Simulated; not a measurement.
# NiTe2 (Melonite) (P-3m1): further runs

One crystal, NiTe2 (Melonite), is run at these levels: PBE+D4, PBEsol+D3(BJ), PBEsol+D4; tasks: relaxation of cell and atoms.

All numbers are computed with an electronic-structure code; they aren't measurements. Logs are shortened: lines on timing, memory, paths and dates and some standing lists are left out, and cuts for length are marked.

## 1. Starting point

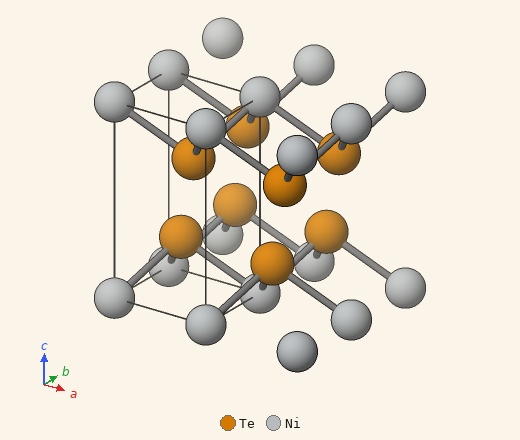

The structure, seen slightly off an axis (tellurium orange, nickel light grey).

## 2. Relaxation of cell and atoms, PBE+D4, collinear spin, ferromagnetic start

File input.yaml:

```yaml
crystal:
  lattice:
    - [3.861, 0.0, 0.0]
    - [-1.9305, 3.343724084, 0.0]
    - [0.0, 0.0, 5.297]
  atoms:
    - { symbol: Te, position: [0.6666666667, 0.3333333333, 0.75] }
    - { symbol: Te, position: [0.3333333333, 0.6666666667, 0.25] }
    - { symbol: Ni, position: [0.0, 0.0, 0.0], spin: 1.0 }
hamiltonian:
  xc: pbe
  pseudopotentials: { kind: paw }
  dispersion: d4
magnetization:
  spin_polarized: true
kpoints:
  mp_grid: { grid: [8, 8, 5] }
scf:
  occupations: { method: fermi_dirac, width: 0.05 }
output:
  forces: true
  stress: true
relax:
  f_tol: 0.01
  max_steps: 40
  cell: { stress_tol: 0.05 }
```

Potentials or basis: built-in PAW.

On the command line:

```
$ dft run input.yaml --threads 2 --pin off --max-ram 5632MiB --backend cpu --events-out ev --progress --plain --runs-dir out
```

Output:

```text
Warning: RAYON_NUM_THREADS=2 ignored (pool sized by the plan → 2); use --threads N
Engine: dft, x86_64-unknown-linux-gnu
Pseudopotentials: kind: paw
Pseudopotential: Te, paw, valence charge 16, recommended cutoff 420 eV (normal), Te.paw
Pseudopotential: Ni, paw, valence charge 18, recommended cutoff 420 eV (normal), Ni.paw
Functional definition: PBE
  parameter kappa = 0.804
  parameter beta = 0.06672455060314922
  exchange = pbe_x(kappa = kappa, mu = beta*pi^2/3)
  correlation = pbe_c(beta = beta)
Crystal: 3 atoms, lattice volume = 68.385 Å³
Basis set: ecut = 420 eV, 1325 PW (Γ), exchange–correlation on 54×54×72 points (8 copies of the dense FFT grid, shifted against one another)
Bands: 31, of which v1, the nominal top of the filled ones, is band 25 counted from 1 (24 counted from 0)
Symmetry: 12 space group operations
Space group: P-3m1 (ITA 164), of the structure as read, at distance tolerance 4.1e-5 Å
Magnetic group: BNS 164.85 (UNI 1315), of the structure as read, at distance tolerance 4.1e-5 Å
k-points: 40 of 320
Non-local potential: Te, projectors of the file, l = 0: 2, l = 1: 2, l = 2: 2, l = 3: 2
Non-local potential: Ni, projectors of the file, l = 0: 3, l = 1: 2, l = 2: 3, l = 3: 1
PAW form: soft (Blöchl's): semilocal exchange-correlation on the pseudo side does not see the compensation charge
PAW one-centre angular grid: Te, 590 points (default); XC on 64 Gauss nodes
PAW one-centre angular grid: Ni, 590 points (default); XC on 64 Gauss nodes
Initial density: superposition of atomic densities (chi_scale 0.1, normalization cell)
Starting moments: Σ|m| = 1 μB on 1 of 3 sites
Initial wavefunctions: pseudopotential atomic-orbital guess
Functional: x = pbe(κ = 0.804, μ = 0.2195149727645171), c = pbe(β = 0.06672455060314922)
SCF iter   1: F=—  HF=-19799.937595 eV  |F-HF|=—  |Δ(HF+E_count)|=         —  Δρ=3.92e-2 (↑1.41e-2 ↓3.92e-2)  dr2=1.59e0  dr2_m=2.62e-1  M=0.430 μB ∫|m|=0.718 μB  β_m=0.30  ethr=3.10e-3  ⟨swp⟩=6.9  Hψ=10344  notcnv=0
Mixer restart at iter 1: flushing history
preconditioner: auto → Kerker (q_TF=auto, 2.590 Å⁻¹)  [metal: Δε(μ)=0.017 eV  Ē_g=8.740 eV  σ=0.050 eV  W_gap=0.08  n_scr=22 (ndim 8)  ℏωp=21.1 eV  f_vac=0.004  D(μ)=1.08/eV (n_scr^D=2)]
spin=Collinear: Kerker preconditioning applied to the charge; magnetization (m = ρ↑ − ρ↓) channel mixes plain (no charge-response kernel on spin).
SCF iter   2: F=—  HF=-19800.826213 eV  |F-HF|=—  |Δ(HF+E_count)|=   8.89e-1  Δρ=3.16e-2 (↑1.35e-2 ↓3.16e-2)  dr2=1.18e0  dr2_m=2.14e-1  M=0.394 μB ∫|m|=0.630 μB  β_m=0.51  ethr=3.10e-3  ⟨swp⟩=2.0  Hψ=3515  notcnv=0  defer=61
SCF iter   3: F=—  HF=-19801.886565 eV  |F-HF|=—  |Δ(HF+E_count)|=    1.06e0  Δρ=2.32e-2 (↑3.79e-3 ↓2.32e-2)  dr2=6.81e-1  dr2_m=7.13e-2  M=0.257 μB ∫|m|=0.341 μB  β_m=0.63  ethr=2.36e-3  ⟨swp⟩=3.1  Hψ=3736  notcnv=0  defer=61
SCF iter   4: F=—  HF=-19801.331602 eV  |F-HF|=—  |Δ(HF+E_count)|=   5.55e-1  Δρ=2.91e-2 (↑2.91e-2 ↓2.56e-2)  dr2=1.27e0  dr2_m=9.53e-3  M=0.045 μB ∫|m|=0.096 μB  β_m=0.54  ethr=1.36e-3  ⟨swp⟩=3.3  Hψ=5910  notcnv=0  defer=56
[... 103 lines left out ...]
SCF iter   9: F=—  HF=-19801.875449 eV  |F-HF|=—  |Δ(HF+E_count)|=  3.49e-10  Δρ=2.39e-8 (↑2.36e-8 ↓2.39e-8)  dr2=1.49e-12  dr2_m=2.89e-17  M=-0.000 μB ∫|m|=0.000 μB  β_m=0.88  ethr=1.00e-12  ⟨swp⟩=2.1  Hψ=3386  notcnv=0
SCF iter  10: F=-19801.875449 eV  HF=-19801.875449 eV  |F-HF|=7.28e-12  |Δ(HF+E_count)|=  1.46e-11  Δρ=6.91e-8 (↑6.90e-8 ↓6.91e-8)  dr2=1.15e-11  dr2_m=2.30e-18  M=-0.000 μB ∫|m|=0.000 μB  ethr=1.00e-12  ⟨swp⟩=4.1  Hψ=10162  notcnv=0
the starting moments were not kept: the SCF closed with an absolute magnetisation of 2.7e-9 μB, where they sum to 1 μB in size (1 site). That is at most 0.1 of that sum. Measured as dr2_m measures the in/out step, that magnetisation stands 5.9e-18 eV from none, at or under the dr2_threshold of 3.0e-11 eV: it is no larger than a step whose dr2_m would equal this threshold.
SCF 6 converged in 10 iterations: F = -19801.875449 eV  dr2 = 1.15e-11
relax step   6: F+E_penalty+E_count = -19801.87544945 eV  Δ(F+E_penalty+E_count) = +7.133e-4 eV  max|allowed force component| = 1.475e-3 eV/Å  Δτ_max = 0.0000 Å  P = +0.027 GPa  Ω = 65.476 Å³  stress off target by 4.00e-2 GPa  SCF on the basis re-selected at this cell (its energy is not comparable with the rows above)  (10 SCF iters)
basis re-selected at this cell: Δ(F+E_penalty+E_count) = +7.133e-4 eV, ΔP = +0.004 GPa vs the last step (what re-selecting the basis moved, of the pressure what is left beyond the Pulay correction that the steps carried, after the strain that the cell walked since its last selection, with what the two solves' SCF thresholds leave and, on support functions, any second-order correction that the steps lacked; it is no measure of the basis error at this ecutwfc). This SCF's stress stands 4.00e-2 GPa from its target on what of the cell is left free (relax.cell.stress_tol is 5.00e-2 GPa) and its largest allowed force component is 1.48e-3 eV/Å (relax.f_tol is 1.00e-2 eV/Å): within both
SCF converged after 10 iterations
Magnetization: -0.0000 μB (25.0000 up, 25.0000 down)
Absolute magnetization: 0.0000 μB (∫|ρ↑−ρ↓|, with the PAW one-centre terms)
Spin contamination: 0.0000 ħ² per cell (⟨S²⟩ above its minimum at these occupations)
Per-site moments (μB) at R_I (Å): [(1.1631480541169065e-10, 1.06389902642865), (1.1631446438339077e-10, 1.0638990264286505), (-1.2883626087626035e-9, 1.06389902642865)]
Free energy (F): -19801.875449 eV
Harris-Foulkes:  -19801.875449 eV  (|F-HF|=7.28e-12)
Internal energy: -19801.859558 eV  (E = F + TS)
E sigma→0 (E₀):  -19801.867504 eV
Entropy (-TS):   -0.015892 eV (-5.297 meV/atom)
Fermi energy:    13.060975 eV
--- Per-component energies (eV) ---
  E_band       = -781.972597
  E_kinetic    = 647.338446
  E_local      = -6773.671050  (includes V_loc(G=0)·N_el)
  E_nonlocal   = 17.768910
  E_hartree    = 3468.442066
  E_xc         = -334.607139
  E_vxc        = -319.386566  (∫ρ·V_xc dr)
  E_paw        = -10957.605483  (= ΣΔE_a)
  E_vpaw       = -1290.906858  (= ΣTr[D̂ρ^β])
  E_aug_tail   = 0.000108  (compensation charges beyond the density's cutoff)
  E_ewald      = -5867.901054
  E_disp       = -1.624361  (pairwise vdW)
  E_smearing   = -0.015892  (= −TS)
  E_closure    = 0.000000  (closes the sum)
  Σ components = -19801.875449   (vs F -19801.875449, Δ=0.00e0)
--- Forces (eV/Å), atoms counted from 1 ---
  atom   1  Te     0.00000000    -0.00000000     0.00147529
  atom   2  Te    -0.00000000     0.00000000    -0.00147529
  atom   3  Ni     0.00000000    -0.00000000     0.00000000
  max |Σ_I F_I| component: 2.89e-19 eV/Å
--- Stress (GPa, compression-positive) ---
        0.040050      -0.000000      -0.000000
       -0.000000       0.040050       0.000000
       -0.000000       0.000000       0.000323
  P = ⅓ Tr σ = 0.0268 GPa (0.268 kbar)
--- Relaxed structure (5 steps of the walk, 4 accepted, 1 SCFs on fresh bases) ---
  F+E_penalty+E_count = -19801.87544945 eV   max|allowed force component| = 1.475e-3 eV/Å   (the final SCF, on the basis selected at the relaxed cell)
  cell:  # Å, volume = 65.4759 Å³
    - [3.849480259002477, 2.87911650727268e-34, -1.9691285426642385e-17]
    - [-1.9247401295012385, 3.333747695662846, 9.845642713321192e-18]
    - [-2.701495439137723e-17, -5.7170041007085435e-34, 5.102075051209366]
  atoms:
    - { symbol: Te, position: [0.6666666666666666, 0.3333333333333333, 0.7435103559890954] }
    - { symbol: Te, position: [0.3333333333333333, 0.6666666666666666, 0.25648964401090474] }
    - { symbol: Ni, position: [2.7214611315575713e-36, 9.599725216561164e-36, 2.1832779258407995e-19] }
```

Run time: 19 s. Hardware: 2 threads of Intel Xeon Platinum 8488C (Sapphire Rapids), shared host; peak memory 0.53 GiB.

Results:

| Property | Result |
| --- | --- |
| Free energy | -19801.8754 eV |
| Relaxed volume | 21.83 Å³/atom |
| Relaxed cell | a = 3.849 Å, b = 3.849 Å, c = 5.102 Å, α = 90.00°, β = 90.00°, γ = 120.00° |
| Space group after relaxing (to 0.05 Å) | P-3m1 (No. 164) |
| Energy gained by relaxing | 8.8 meV/atom |
| Ionic steps | 5 |
| Pressure after relaxing | 0.0 GPa |
| Net moment | 0.00 μB per cell |
| Absolute moment | 0.00 μB per cell |

Step by step:
```
step  energy change (eV)  largest force (eV/Å)  volume (Å³)
   1              0.0000                0.0010        68.38
   2             -0.0216                0.0405        66.36
   3             -0.0259                0.0078        65.47
   4             -0.0273                0.0015        65.48
   5             -0.0265                0.0015        65.48
```

Final structure:
```yaml
crystal:
  lattice:
    - [3.84948, 0.00000, 0.00000]
    - [-1.92474, 3.33375, 0.00000]
    - [0.00000, 0.00000, 5.10208]
  atoms:
    - { symbol: Te, position: [0.66667, 0.33333, 0.74351] }
    - { symbol: Te, position: [0.33333, 0.66667, 0.25649] }
    - { symbol: Ni, position: [0.00000, 0.00000, 0.00000] }
```

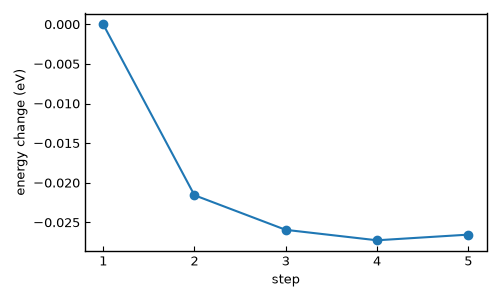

Energy along the run.

Caveat: the plane-wave basis is chosen anew once the cell has moved, so the energies of steps on either side of that aren't comparable; the starting moments weren't kept. The run has no spin-orbit coupling, so splittings on Te are missing.

## 3. Relaxation of cell and atoms, PBEsol+D3(BJ), collinear spin, ferromagnetic start

input.yaml, as its differences from that of step 2:

```diff
@@ -10,5 +10,5 @@
 hamiltonian:
-  xc: pbe
+  xc: pbesol
   pseudopotentials: { kind: paw }
-  dispersion: d4
+  dispersion: d3bj
 magnetization:
@@ -22,2 +22,6 @@
   stress: true
+  write_density: true
+  write_potential: true
+  elf: true
+  volumetric_format: npy
 relax:
```

Potentials or basis: built-in PAW.

On the command line:

```
$ dft run input.yaml --threads 2 --pin off --max-ram 5632MiB --backend cpu --events-out ev --progress --plain --runs-dir out
```

It took 22 s on 2 threads of Intel Xeon Platinum 8488C (Sapphire Rapids), shared host; peak memory 0.53 GiB.

The run converged. Its results:

```
Free energy                            : -19610.2464 eV
Relaxed volume                         : 20.71 Å³/atom
Relaxed cell                           : a = 3.793 Å, b = 3.793 Å, c = 4.987 Å, α = 90.00°, β = 90.00°, γ = 120.00°
Space group after relaxing (to 0.05 Å) : P-3m1 (No. 164)
Energy gained by relaxing              : 45.0 meV/atom
Ionic steps                            : 7
Pressure after relaxing                : 0.0 GPa
Band gap on the k mesh                 : none (metal or under the smearing width)
Net moment                             : 0.00 μB per cell
Absolute moment                        : 0.00 μB per cell
```

Step by step:
```
step  energy change (eV)  largest force (eV/Å)  volume (Å³)
   1              0.0000                0.2068        68.38
   2             -0.1248                0.1121        61.08
   3             -0.1337                0.0159        62.49
   4             -0.1358                0.0231        62.31
   5             -0.1364                0.0376        62.08
   6             -0.1366                0.0000        62.13
   7             -0.1350                0.0002        62.13
```

Final structure:
```
Te Ni
1.0
     3.79297    0.00000    0.00000
    -1.89648    3.28481    0.00000
     0.00000    0.00000    4.98691
Te Ni
2 1
Direct
  0.66667 0.33333 0.74150
  0.33333 0.66667 0.25850
  0.00000 0.00000 0.00000
```

Levels at points of the mesh, in eV from the Fermi level:
Spin up:
```tsv
k point	band 23	band 24	band 25	band 26	band 27	band 28
(0.00, 0.00, 0.00)	0.29	0.29	0.78	0.78	2.84	3.21
(0.00, -0.50, 0.00)	-2.14	-2.11	-1.90	-0.15	2.38	3.17
```
Spin down:
```tsv
k point	band 23	band 24	band 25	band 26	band 27	band 28
(0.00, 0.00, 0.00)	0.29	0.29	0.78	0.78	2.84	3.21
(0.00, -0.50, 0.00)	-2.14	-2.11	-1.90	-0.15	2.38	3.17
```

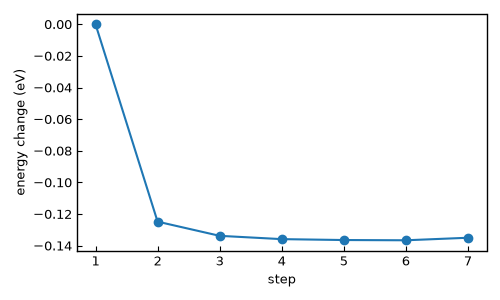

Energy along the run.

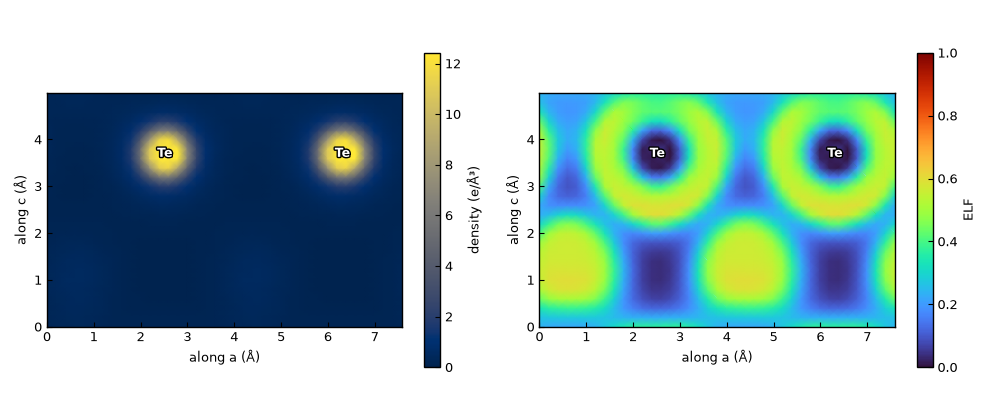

Density (left) and ELF (right) in the ac plane at y = 0.333 (fractional), which holds Te. Only atoms in the plane are labelled; the density scale stops at 12.42 e/Å³. Both are smooth PAW fields of the valence electrons: close to the nuclei they are not physical.

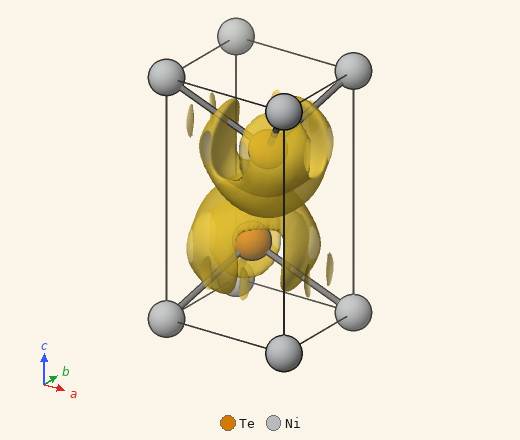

Surface of ELF = 0.54, just under the lower of the main maxima, in one cell; it is cut at the cell's faces.

The highest ELF values outside the cores: 0.62 on the Te–Ni line, 1.2 Å from Te; 0.60 beside Te, off the lines to its neighbours, 1.3 Å from Te; 0.59 on the Te–Te line, 1.2 Å from Te.

Caveat: the plane-wave basis is chosen anew once the cell has moved, so the energies of steps on either side of that aren't comparable; pairwise dispersion overbinds metals, which lowers pressure and volume; the PAW data sets come from PBE, with cores solved anew for the run's functional, which leaves a small shift of forces and pressure; the starting moments weren't kept. Spin-orbit coupling is left out, which matters for the levels of Te.

## 4. Relaxation of cell and atoms, PBEsol+D4, collinear spin, ferromagnetic start

input.yaml, as its differences from that of step 3:

```diff
@@ -12,3 +12,3 @@
   pseudopotentials: { kind: paw }
-  dispersion: d3bj
+  dispersion: d4
 magnetization:
@@ -22,6 +22,2 @@
   stress: true
-  write_density: true
-  write_potential: true
-  elf: true
-  volumetric_format: npy
 relax:
```

On the command line:

```
$ dft run input.yaml --threads 2 --pin off --max-ram 5632MiB --backend cpu --events-out ev --progress --plain --runs-dir out
```

It took 24 s on 2 threads of Intel Xeon Platinum 8488C (Sapphire Rapids), shared host; peak memory 0.53 GiB.

Results (log left out):

| Property | Result |
| --- | --- |
| Free energy | -19609.7308 eV |
| Relaxed volume | 21.12 Å³/atom |
| Relaxed cell | a = 3.812 Å, b = 3.812 Å, c = 5.035 Å, α = 90.00°, β = 90.00°, γ = 120.00° |
| Space group after relaxing (to 0.05 Å) | P-3m1 (No. 164) |
| Energy gained by relaxing | 27.9 meV/atom |
| Ionic steps | 7 |
| Pressure after relaxing | 0.0 GPa |
| Net moment | 0.00 μB per cell |
| Absolute moment | 0.00 μB per cell |

The path:
```
step  energy change (eV)  largest force (eV/Å)  volume (Å³)
   1              0.0000                0.2112        68.38
   2             -0.0628                0.1732        61.39
   3             -0.0818                0.0305        63.91
   4             -0.0838                0.0210        63.53
   5             -0.0848                0.0188        63.41
   6             -0.0850                0.0002        63.35
   7             -0.0837                0.0000        63.35
```

Final structure:
```
CELL_PARAMETERS angstrom
3.81162 0.00000 0.00000
-1.90581 3.30096 0.00000
0.00000 0.00000 5.03485
ATOMIC_POSITIONS crystal
Te 0.66667 0.33333 0.74357
Te 0.33333 0.66667 0.25643
Ni 0.00000 0.00000 0.00000
```

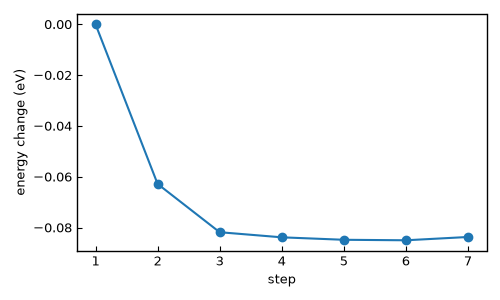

Energy along the run.

Caveat: the plane-wave basis is chosen anew once the cell has moved, so the energies of steps on either side of that aren't comparable; the PAW data sets come from PBE, with cores solved anew for the run's functional, which leaves a small shift of forces and pressure; the starting moments weren't kept.

## 5. Overview

| level | pressure (GPa) | moment (μB) | relaxed volume (Å³/atom) |
| --- | --- | --- | --- |
| PBE+D4 | 0.0 | 0.00 | 21.83 |
| PBEsol+D3(BJ) | 0.0 | 0.00 | 20.71 |
| PBEsol+D4 | 0.0 | 0.00 | 21.12 |

Alike in all rows: task relaxation of cell and atoms; potentials or basis built-in PAW; spin collinear, ferromagnetic start; cell relaxed; k mesh 8 × 8 × 5; cutoff (eV) 420; smearing fermi-dirac 0.05 eV.

Caveats: the plane-wave basis is chosen anew once the cell has moved, so the energies of steps on either side of that aren't comparable; the starting moments weren't kept; the PAW data sets come from PBE, with cores solved anew for the run's functional, which leaves a small shift of forces and pressure (some runs); pairwise dispersion overbinds metals, which lowers pressure and volume (some runs).

Total energies depend on the potentials used, so only differences within one code and one set of settings carry meaning.
